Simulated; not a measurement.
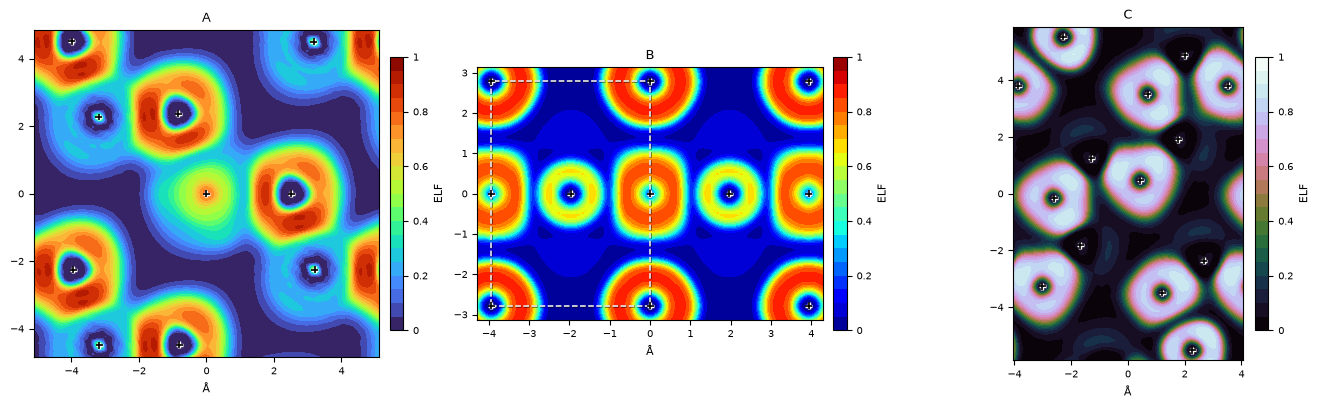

The electron localisation function of 3 systems, each on a plane through atoms (crosses mark nuclei in the plane).

All numbers below come from an electronic-structure code, DFT PBE, scalar-relativistic, plane waves, PAW.

System 1: SrAl17N18 (cell with a defect), the (011̄) plane of the calculation cell. Spin-polarised.

System 2: Ga15HgP16 (cell with a defect), the (100) plane of the calculation cell. Spin-polarised.

```xyz
32
Lattice="-5.5051 -5.5051 5.5051 5.5051 5.5051 5.5051 -5.5051 5.5051 -5.5051" Properties=species:S:1:pos:R:3 pbc="T T T"
Hg    0.0000    2.7526    2.7526
Ga   -5.5142    5.4852    0.0199
Ga   -2.7327    8.2668    0.0199
Ga   -5.5051    2.7526    2.7526
Ga   -2.7724    5.5250    2.7435
Ga   -5.5051    2.7526   -2.7526
Ga   -5.5142    0.0199    5.4852
Ga   -2.7724    2.7435    5.5250
Ga   -5.4960    0.0199    0.0199
Ga   -2.7724    2.7616   -0.0199
Ga   -2.7327    0.0199    8.2668
Ga   -5.5051   -2.7526    2.7526
Ga   -2.7724   -0.0199    2.7616
Ga   -5.4960    5.4852    5.4852
Ga   -8.2378    2.7435   -0.0199
Ga   -8.2378   -0.0199    2.7435
P    -9.5567    1.2990    1.2990
P    -4.1434    4.1358   -1.3909
P    -6.8884    1.3909    4.1142
P    -4.1218    1.3909    1.3909
P    -1.4536    4.2061    1.2990
P     1.3617    6.8744    1.3909
P    -4.1434   -1.3909    4.1358
P    -1.4536    1.2990    4.2061
P     1.4536    4.2061    4.2061
P    -6.8668   -4.1142    4.1358
P    -6.8884    4.1142    1.3909
P     1.3617    1.3909    6.8744
P    -6.8668    4.1358   -4.1142
P    -4.1218    4.1142    4.1142
P    -1.3617    6.8744    4.1142
P    -1.3617    4.1142    6.8744
```

System 3: SrTiO3, the (011̄) plane of the conventional cell. Space group Pm-3m; a structure from a database of computed crystals, not necessarily the ambient phase; computed without spin polarisation.

```yaml
crystal:
  lattice:
    - [3.93644, 0.00000, 0.00000]
    - [0.00000, 3.93644, 0.00000]
    - [0.00000, 0.00000, 3.93644]
  atoms:
    - { symbol: Sr, position: [0.00000, 0.00000, 0.00000] }
    - { symbol: Ti, position: [0.50000, 0.50000, 0.50000] }
    - { symbol: O, position: [0.50000, 0.00000, 0.50000] }
    - { symbol: O, position: [0.50000, 0.50000, 0.00000] }
    - { symbol: O, position: [0.00000, 0.50000, 0.50000] }
```

Match each panel to its system.

Panel A is system 2, Ga15HgP16: the plane holds Hg, Ga and P. Ga–P (2.36 Å): the ELF peaks at about 0.90 in the valence shell of P, 0.7 Å from its nucleus, and is about 0.75 at the midpoint. Panel B is system 3, SrTiO3: the plane holds Sr, Ti and O. Ti–O (1.97 Å): the ELF peaks at about 0.85 in the valence shell of O, 0.6 Å from its nucleus, and is about 0.20 at the midpoint (no localised pair shows between them). Panel C is system 1, SrAl17N18: the plane holds Sr, Al and N. Al–N (1.86 Å): the ELF peaks at about 0.90 in the valence shell of N, 0.7 Å from its nucleus, and is about 0.85 at the midpoint.

Wall times: PBE cell relaxation (5 atoms), 2.9 s; PBE relaxation (2 runs, 32 to 36 atoms), 53 to 54 s each. They ran on 8 threads of Arm Neoverse V1. Launch command: `dft run input.yaml --threads 8 --pin off --max-ram 16384MiB --backend cpu --events-out ev --progress --plain --runs-dir out`. The times give a sense of scale, and aren't a controlled comparison. The hosts were shared, so the times are rough. The program was a development build.
